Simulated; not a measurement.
## Run report: Si16F, geometry relaxation (part 1 of 2)

The run: geometry relaxation of Si16F (defect cell, 17 atoms in the cell). Method and program: DFT PBE, scalar-relativistic, plane waves, PAW, spin-polarised.

The structure derives from a Materials Project entry. It belongs to a series of runs on one base structure; here: F interstitial, charge +0, atoms relaxed at the host's cell. Figures and captions count atoms from 1; the log counts them from 0 in places.

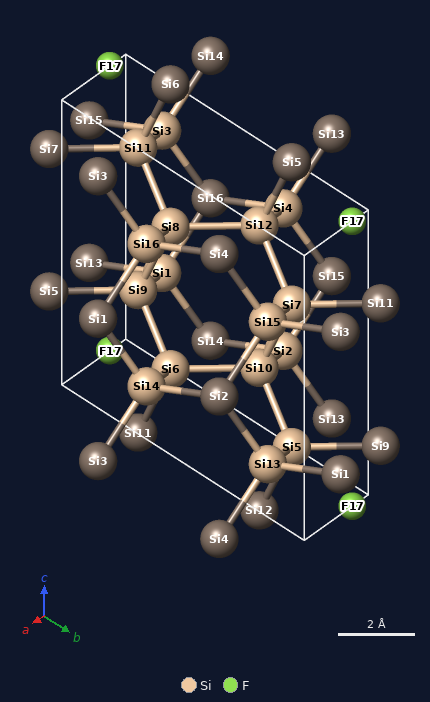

The structure as given in the input (ball-and-stick view of the cell of the calculation, seen slightly off an axis; neighbours outside the cell are drawn fainter; atoms are numbered from 1 in the order of the input). An atom can appear more than once, as a periodic image.

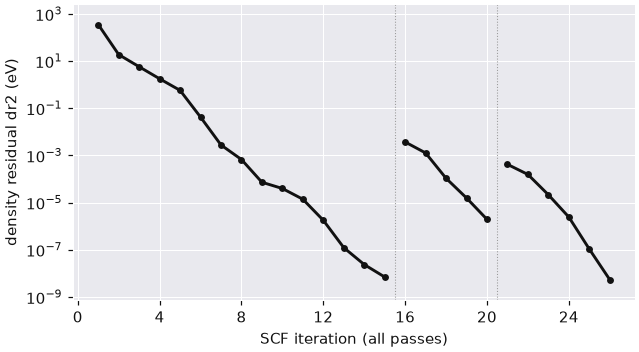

Convergence of the self-consistent field: density residual dr2 against the SCF iteration. The dotted lines part the SCF passes of the relaxation: geometry steps, rejected trials and re-solves on a re-selected basis. The passes take 15, 5 and 6 iterations.

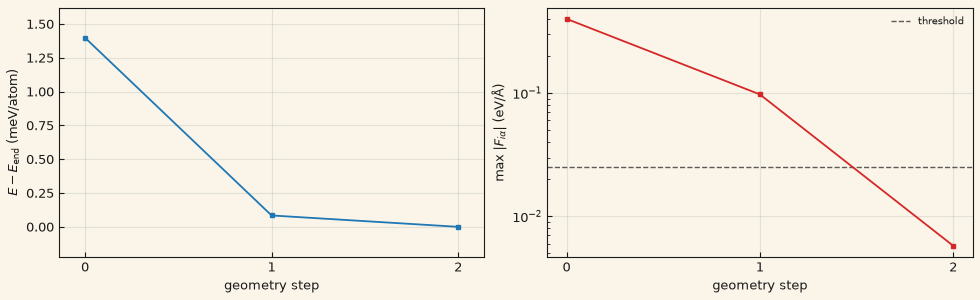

Progress of the relaxation, step by step (the first geometry is step 0 here and step 1 in the log).

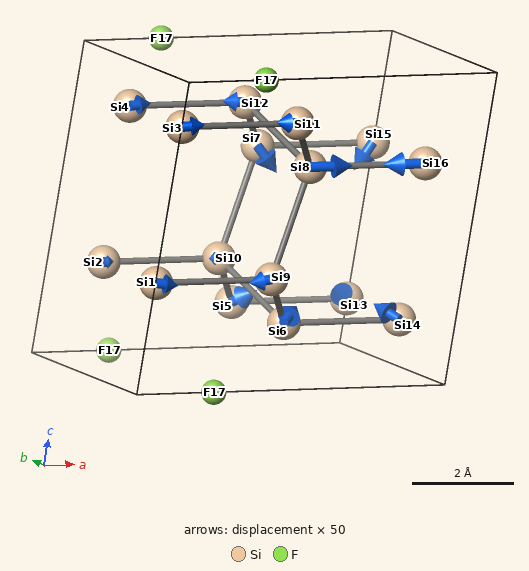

The starting structure with the displacements as blue arrows, magnified 50 times (ball-and-stick view of the cell of the calculation, seen slightly off an axis). The energy falls by 1.4 meV per atom in 2 geometry steps. The largest force component goes from 0.4 to 0.0058 eV/Å. The largest moves, 0.018 Å, are those of Si8 and Si16. F stays in place. The cell doesn't change. Distances before and after: Si8–Si16 2.381 → 2.346 Å, Si1–Si9 2.381 → 2.363 Å, Si1–Si13 2.363 → 2.374 Å, Si2–Si10 2.381 → 2.373 Å. (Atoms are counted from 1 in the order of the input.)

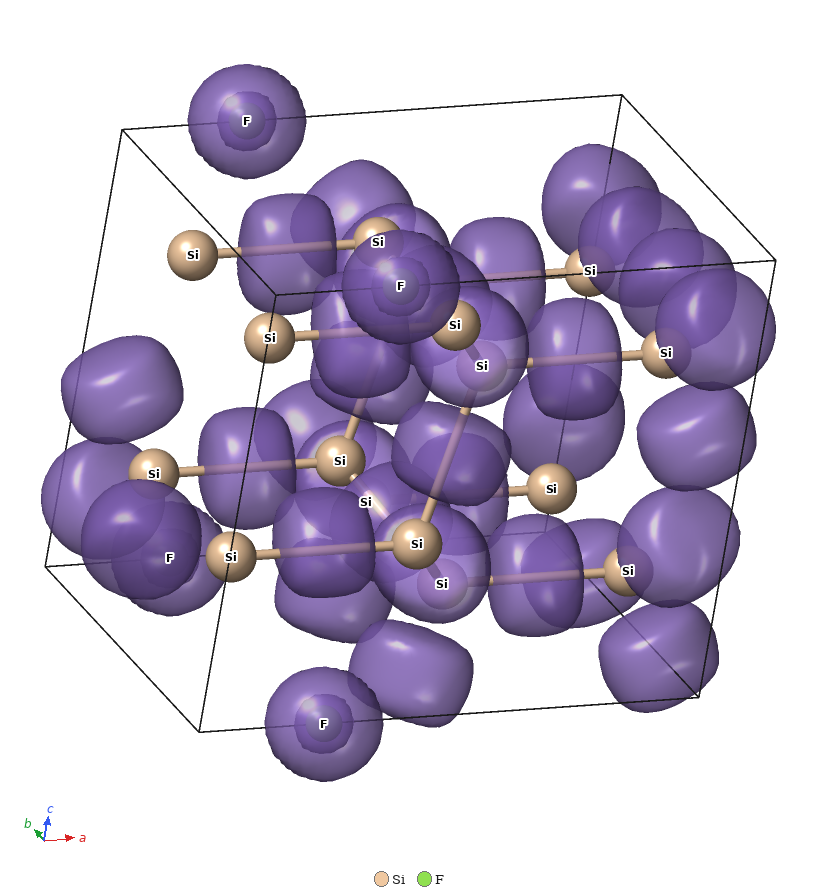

Isosurface of the electron localisation function at 0.75 (purple), seen slightly off an axis. Core shells and regions of very low density are left out. Sticks mark near contacts. The outline is the calculation cell. Profiles from the grid: Si–Si (2.35 Å): the ELF peaks at about 0.95 between the atoms, which marks a shared electron pair. In a PAW calculation such maps are meaningful between the atoms, not at the nuclei.

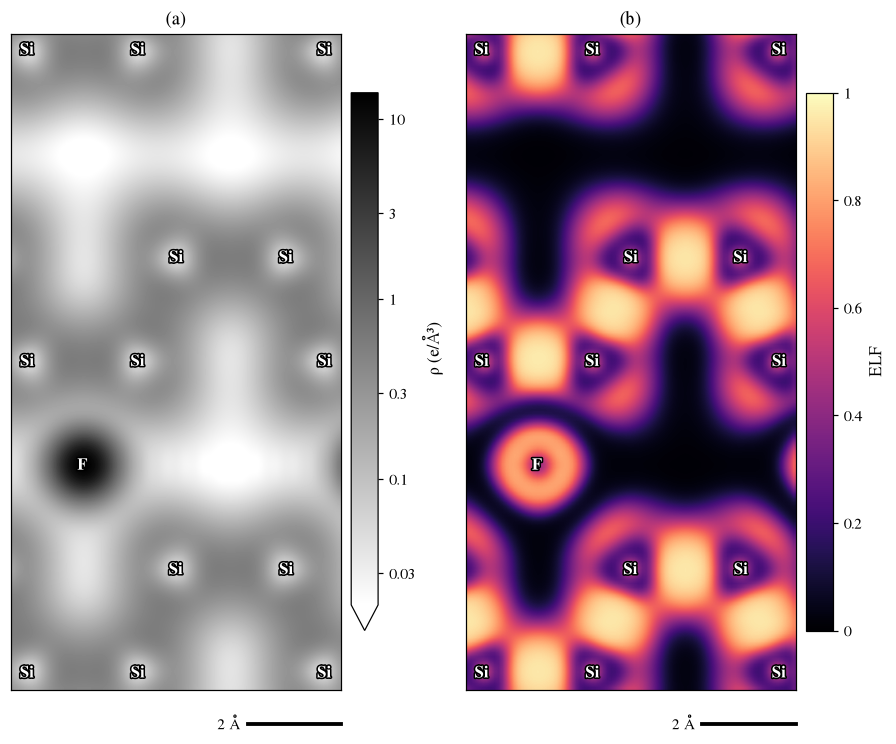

(a) valence electron density; (b) ELF on the (011) plane of the calculation cell. The section cuts through Si and F sites. Si–Si (2.35 Å): the density is about 0.57 e/Å³ at the midpoint, a local maximum along the line; the ELF peaks at about 0.95 between the atoms, which marks a shared electron pair. Away from the nuclei the density in this plane falls to 0.02 e/Å³ at its lowest.

The input and output of the run follow.

Input:
```yaml
crystal:
  lattice:
    - [0.0, 0.0, 6.3650226989]
    - [-3.8512806406, 6.6706137436, 0.0]
    - [-3.8512806405, -6.6706137437, 0.0]
  atoms:
    - { symbol: Si, position: [0.0629309398, 0.1666666667, 0.3333333333], spin: 0.077 }
    - { symbol: Si, position: [0.0629309398, 0.6666666667, 0.3333333333] }
    - { symbol: Si, position: [0.0629309398, 0.1666666667, 0.8333333333], spin: 0.077 }
    - { symbol: Si, position: [0.0629309398, 0.6666666667, 0.8333333333], spin: 0.077 }
    - { symbol: Si, position: [0.5629309398, 0.8333333333, 0.1666666667], spin: 0.077 }
    - { symbol: Si, position: [0.5629309398, 0.3333333333, 0.1666666667], spin: 0.077 }
    - { symbol: Si, position: [0.5629309398, 0.8333333333, 0.6666666667], spin: 0.077 }
    - { symbol: Si, position: [0.5629309398, 0.3333333333, 0.6666666667] }
    - { symbol: Si, position: [0.4370690602, 0.1666666667, 0.3333333333], spin: 0.077 }
    - { symbol: Si, position: [0.4370690602, 0.6666666667, 0.3333333333] }
    - { symbol: Si, position: [0.4370690602, 0.1666666667, 0.8333333333], spin: 0.077 }
    - { symbol: Si, position: [0.4370690602, 0.6666666667, 0.8333333333], spin: 0.077 }
    - { symbol: Si, position: [0.9370690602, 0.8333333333, 0.1666666667], spin: 0.077 }
    - { symbol: Si, position: [0.9370690602, 0.3333333333, 0.1666666667], spin: 0.077 }
    - { symbol: Si, position: [0.9370690602, 0.8333333333, 0.6666666667], spin: 0.077 }
    - { symbol: Si, position: [0.9370690602, 0.3333333333, 0.6666666667] }
    - { symbol: F, position: [0.25, 0.0, 0.0], spin: 0.077 }
  host:
    lattice:
      - [3.8512806406, 0.0, 0.0]
      - [-1.9256403203, 3.3353068718, 0.0]
      - [0.0, 0.0, 6.3650226989]
    atoms:
      - { symbol: Si, position: [0.3333333333, 0.6666666667, 0.0629309398] }
      - { symbol: Si, position: [0.6666666667, 0.3333333333, 0.5629309398] }
      - { symbol: Si, position: [0.3333333333, 0.6666666667, 0.4370690602] }
      - { symbol: Si, position: [0.6666666667, 0.3333333333, 0.9370690602] }
basis:
  ecutwfc: 420
  xc_grid: 2
kpoints:
  mp_grid: { grid: [5, 4, 4], shift: [0.0, 0.0, 0.0] }
hamiltonian:
  xc: pbe
scf:
  occupations: { method: gaussian, width: 0.02 }
output:
  forces: true
  stress: false
  eigenvalues: true
  populations: true
  charged_corrections:
    defect_position: [0.25, 0.0, 0.0]
    epsilon: [[12.6179, 0.0, 0.0], [0.0, 12.6179, 0.0], [0.0, 0.0, 13.7067]]
  write_density: true
  write_potential: true
  elf: true
  volumetric_format: npy
magnetization:
  spin_polarized: true
relax:
  adjacent_minimum: "off"
  f_tol: 0.025
  max_steps: 45
```

Launched with:
```bash
dft run input.yaml --threads 4 --pin off --max-ram 10240MiB --backend cpu --events-out ev --progress --plain --runs-dir out
```

Output:
```
Engine: dft, x86_64-unknown-linux-gnu
Pseudopotentials: kind: paw
Pseudopotential: Si, paw, valence charge 4, recommended cutoff 420 eV (normal), Si.paw
Pseudopotential: F, paw, valence charge 7, recommended cutoff 420 eV (normal), F.paw
Functional definition: PBE
  parameter kappa = 0.804
  parameter beta = 0.06672455060314922
  exchange = pbe_x(kappa = kappa, mu = beta*pi^2/3)
  correlation = pbe_c(beta = beta)
Crystal: 17 atoms, lattice volume = 327.040 Å³
Basis set: ecut = 420 eV, 6375 PW (Γ), exchange–correlation on 90×108×108 points (8 copies of the dense FFT grid, shifted against one another)
Bands: 54, of which v1, the nominal top of the filled ones, is band 36 counted from 1 (35 counted from 0)
Symmetry: 12 space group operations
Space group: P-6m2 (ITA 187), of the structure as read, at distance tolerance 6.9e-5 Å
Magnetic group: BNS 187.209 (UNI 1439), of the structure as read, at distance tolerance 6.9e-5 Å
k-points: 12 of 80 (time reversal used)
Non-local potential: Si, projectors of the file, l = 0: 2, l = 1: 2, l = 2: 2
Non-local potential: F, projectors of the file, l = 0: 2, l = 1: 2, l = 2: 1
PAW form: soft (Blöchl's): semilocal exchange-correlation on the pseudo side does not see the compensation charge
PAW one-centre angular grid: Si, 110 points (default); XC on 64 Gauss nodes
PAW one-centre angular grid: F, 110 points (default); XC on 64 Gauss nodes
Starting moments: Σ|m| = 1.001 μB on 13 of 17 sites
Initial wavefunctions: pseudopotential atomic-orbital guess
Functional: x = pbe(κ = 0.804, μ = 0.2195149727645171), c = pbe(β = 0.06672455060314922)
SCF iter   1: F=—  HF=-11014.095467 eV  |F-HF|=—  |Δ(HF+E_count)|=         —  Δρ=1.27e-1 (↑1.27e-1 ↓1.24e-1)  dr2=3.57e2  dr2_m=1.24e-2  M=0.292 μB ∫|m|=0.305 μB  β_m=0.30  ethr=3.10e-3  ⟨swp⟩=8.0  Hψ=6784  notcnv=0  defer=19
preconditioner: auto → Kerker (q_TF=auto, 2.115 Å⁻¹)  [metal: Δε(μ)=0.002 eV  Ē_g=8.295 eV  σ=0.020 eV  W_gap=0.06  n_scr=46 (ndim 8)  ℏωp=17.3 eV  f_vac=0.000  D(μ)=11.96/eV (n_scr^D=94)]
spin=Collinear: Kerker preconditioning applied to the charge; magnetization (m = ρ↑ − ρ↓) channel mixes plain (no charge-response kernel on spin).
SCF iter   2: F=—  HF=-10985.011427 eV  |F-HF|=—  |Δ(HF+E_count)|=    2.91e1  Δρ=4.78e-2 (↑4.61e-2 ↓4.78e-2)  dr2=1.90e1  dr2_m=8.15e-3  M=0.050 μB ∫|m|=0.088 μB  β_m=0.30  ethr=3.10e-3  ⟨swp⟩=6.6  Hψ=6412  notcnv=0  defer=275
preconditioner: auto → Resta (q_TF=auto, 2.115 Å⁻¹)  ε∞=5.2  [insulator: Δε(μ)=0.052 eV  Ē_g=8.347 eV  σ=0.020 eV  W_gap=0.71  n_scr=46 (ndim 8)  ℏωp=17.1 eV  f_vac=0.000  D(μ)=4.53/eV (n_scr^D=20)  ε∞_Penn≈5.2]
spin=Collinear: Resta preconditioning applied to the charge; magnetization (m = ρ↑ − ρ↓) channel mixes plain (no charge-response kernel on spin).
SCF iter   3: F=—  HF=-10981.194731 eV  |F-HF|=—  |Δ(HF+E_count)|=    3.82e0  Δρ=2.44e-2 (↑2.33e-2 ↓2.44e-2)  dr2=5.79e0  dr2_m=3.80e-3  M=0.067 μB ∫|m|=0.085 μB  β_m=0.30  ethr=3.10e-3  ⟨swp⟩=3.8  Hψ=2801  notcnv=0  defer=298
SCF iter   4: F=—  HF=-10980.177546 eV  |F-HF|=—  |Δ(HF+E_count)|=    1.02e0  Δρ=1.28e-2 (↑1.25e-2 ↓1.28e-2)  dr2=1.79e0  dr2_m=1.24e-3  M=0.117 μB ∫|m|=0.127 μB  β_m=0.30  ethr=3.10e-3  ⟨swp⟩=4.0  Hψ=3008  notcnv=0  defer=303
SCF iter   5: F=—  HF=-10979.974049 eV  |F-HF|=—  |Δ(HF+E_count)|=   2.03e-1  Δρ=8.59e-3 (↑7.61e-3 ↓8.59e-3)  dr2=5.77e-1  dr2_m=1.53e-3  M=0.047 μB ∫|m|=0.057 μB  β_m=0.30  ethr=2.52e-3  ⟨swp⟩=2.4  Hψ=2466  notcnv=0  defer=302
SCF iter   6: F=—  HF=-10979.858613 eV  |F-HF|=—  |Δ(HF+E_count)|=   1.15e-1  Δρ=1.89e-3 (↑1.36e-3 ↓1.89e-3)  dr2=4.25e-2  dr2_m=6.71e-4  M=0.060 μB ∫|m|=0.065 μB  β_m=0.30  ethr=8.12e-4  ⟨swp⟩=2.0  Hψ=2466  notcnv=0  defer=302
SCF iter   7: F=—  HF=-10979.862418 eV  |F-HF|=—  |Δ(HF+E_count)|=   3.81e-3  Δρ=5.91e-4 (↑5.91e-4 ↓5.26e-4)  dr2=2.79e-3  dr2_m=3.27e-4  M=0.063 μB ∫|m|=0.066 μB  β_m=1.00  ethr=5.99e-5  ⟨swp⟩=3.5  Hψ=1799  notcnv=0  defer=305
SCF iter   8: F=—  HF=-10979.864562 eV  |F-HF|=—  |Δ(HF+E_count)|=   2.14e-3  Δρ=2.56e-4 (↑2.56e-4 ↓2.31e-4)  dr2=6.76e-4  dr2_m=1.93e-5  M=0.035 μB ∫|m|=0.038 μB  β_m=0.30  ethr=3.92e-6  ⟨swp⟩=2.2  Hψ=1755  notcnv=0  defer=302
SCF iter   9: F=—  HF=-10979.865616 eV  |F-HF|=—  |Δ(HF+E_count)|=   1.05e-3  Δρ=1.13e-4 (↑1.13e-4 ↓1.06e-4)  dr2=7.34e-5  dr2_m=1.55e-5  M=0.031 μB ∫|m|=0.033 μB  β_m=0.30  ethr=9.53e-7  ⟨swp⟩=2.0  Hψ=1894  notcnv=0  defer=302
Mixer restart at iter 9: flushing history
spin-set hold released at iteration 9 (site moments contracting): the magnetisation degrees of freedom join the quasi-Newton model from the next iteration; the mixer history was flushed
SCF iter  10: F=—  HF=-10979.865651 eV  |F-HF|=—  |Δ(HF+E_count)|=   3.57e-5  Δρ=8.96e-5 (↑8.85e-5 ↓8.96e-5)  dr2=3.99e-5  dr2_m=1.25e-5  M=0.028 μB ∫|m|=0.030 μB  β_m=0.65  ethr=2.20e-8  ⟨swp⟩=21.5  Hψ=13209  notcnv=0
SCF iter  11: F=—  HF=-10979.865735 eV  |F-HF|=—  |Δ(HF+E_count)|=   8.35e-5  Δρ=6.23e-5 (↑6.23e-5 ↓2.97e-5)  dr2=1.40e-5  dr2_m=2.90e-6  M=0.014 μB ∫|m|=0.015 μB  β_m=0.62  ethr=2.20e-8  ⟨swp⟩=10.5  Hψ=9812  notcnv=0
SCF iter  12: F=—  HF=-10979.865739 eV  |F-HF|=—  |Δ(HF+E_count)|=   4.43e-6  Δρ=2.94e-5 (↑1.86e-5 ↓2.94e-5)  dr2=1.79e-6  dr2_m=1.49e-6  M=0.011 μB ∫|m|=0.012 μB  β_m=0.81  ethr=1.97e-8  ⟨swp⟩=11.3  Hψ=9162  notcnv=0
SCF iter  13: F=—  HF=-10979.865743 eV  |F-HF|=—  |Δ(HF+E_count)|=   4.23e-6  Δρ=9.72e-6 (↑9.53e-6 ↓9.72e-6)  dr2=1.24e-7  dr2_m=2.67e-7  M=0.005 μB ∫|m|=0.006 μB  β_m=0.91  ethr=2.52e-9  ⟨swp⟩=10.8  Hψ=8742  notcnv=0
SCF iter  14: F=—  HF=-10979.865744 eV  |F-HF|=—  |Δ(HF+E_count)|=   7.87e-7  Δρ=4.46e-6 (↑4.08e-6 ↓4.46e-6)  dr2=2.38e-8  dr2_m=4.97e-8  M=0.002 μB ∫|m|=0.003 μB  β_m=0.95  ethr=1.75e-10  ⟨swp⟩=9.1  Hψ=7400  notcnv=0
SCF iter  15: F=-10979.865744 eV  HF=-10979.865744 eV  |F-HF|=1.54e-8  |Δ(HF+E_count)|=   1.87e-7  Δρ=1.61e-6 (↑1.61e-6 ↓1.41e-6)  dr2=7.05e-9  dr2_m=5.62e-9  M=0.001 μB ∫|m|=0.001 μB  ethr=3.35e-11  ⟨swp⟩=8.9  Hψ=7597  notcnv=0
WARN: the starting moments were not kept: the SCF closed with an absolute magnetisation of 8.4e-4 μB, where they sum to 1.001 μB in size (13 sites). That is at most 0.1 of that sum. Measured as dr2_m measures the in/out step, that magnetisation stands 2.0e-8 eV from none, at or under the dr2_threshold of 1.6e-5 eV: it is no larger than a step whose dr2_m would equal this threshold. The system may hold no moment; this SCF shows only that its start led to no more than that. To try another start: raise the starting moments (crystal.atoms[].spin, magnetization.per_species, magnetization.initial_magnetization, or on a non-collinear deck that types none of these the spinor_matrix: blocks that start its atoms; where the total moment is fixed, keep their sum and leave initial_magnetization as it is; typed ones take the place of any that the run laid by itself, positive ones on a crystal's lanthanoids without a Hubbard term where scf.initial_density.shell_occupations: [] is typed) or, if the notice of its spin-set hold's release reads "site moments contracting" or "site moments show no strong build", lengthen the hold (scf.mixing.spin_hold: { on: { confirm: 4 } }). Each may lead to a state that holds a moment. A second SCF, from the converged charge density, with the starting moments and any scf.initial_density.shell_occupations laid on it anew, would have followed, and was not run: the deck does not ask for one (magnetization.retry_lost_moments is false, the default). To let it run, set magnetization.retry_lost_moments: true and run the deck again, where that key's refused combinations let it; where memory then withholds it, that run's warning says so.
SCF 1 converged in 15 iterations: F = -10979.865744 eV  dr2 = 7.05e-9
  greatest PAW one-centre occupation: 0.935 electrons in one spin orbital (limit 2), on the F atom at site 16 (counted from 0), in its partial waves of l = 0
relax step   1: F+E_penalty+E_count = -10979.86574442 eV  Δ(F+E_penalty+E_count) = +0.000e0 eV  max|allowed force component| = 4.001e-1 eV/Å  Δτ_max = 0.0000 Å  (15 SCF iters, dr2 threshold 1.56e-5 eV, accepted)
Initial density: handed on by an earlier stage of this run
Starting moments: Σ|m| = 1.001 μB on 13 of 17 sites; this step starts from the density that it was given
Initial wavefunctions: those handed on with the density
iter 1 solved again at ethr=4.54e-6 eV; its pass at ethr=3.10e-3 eV (dr2=3.23e-3 eV) is discarded
```

A run of the PBE relaxation behind this (17 atoms in its input) needed 27 s on 4 threads of Intel Xeon Platinum 8581C (Emerald Rapids), with a peak memory of 0.98 GiB. The machine was shared with other jobs. The program was a development build.
